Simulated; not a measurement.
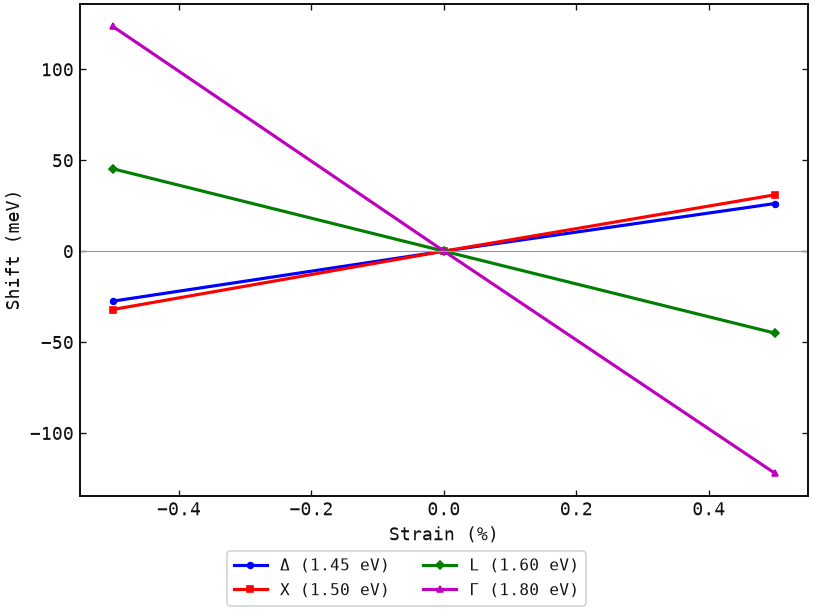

Shifts of the lowest conduction level at the points named, against the centre of the valence top at Γ (unstrained energies in the legend). Δ is the valley on the line from Γ to X.

System: zincblende GaP, space group F-43m, 2 atoms in the primitive cell, in a cell relaxed beforehand; cubic a = 5.439 Å. Here all lengths are changed by ±0.5 %, and the atoms are carried along without relaxing. Computed with an electronic-structure code: PBEsol, all-electron LAPW, no spin polarisation, no spin-orbit coupling, 8×8×8 k mesh, fixed occupations.

### How fast does each conduction level move?

For each 1 % of strain: +54 meV at Δ, +63 meV at X, −90 meV at L and −246 meV at Γ. Over dlnV = 3 % that gives deformation potentials of +1.8 eV at Δ, +2.1 eV at X, −3.0 eV at L and −8.2 eV at Γ, against the valence top.

Measured GaP has its conduction bottom near X; the order of its valleys hangs on the functional and the volume. LDA, GGA and most meta-GGA functionals understate gaps.

Timing: 3 timed runs behind this (inputs of 2 atoms) took 15 to 17 s of wall time each, on one thread of Arm Neoverse V1. Launch command: `dft run input.yaml --threads 1 --pin off --max-ram 3072MiB --backend cpu --events-out ev --progress --plain --runs-dir out`. The hosts were shared with other jobs. The program was a development build.
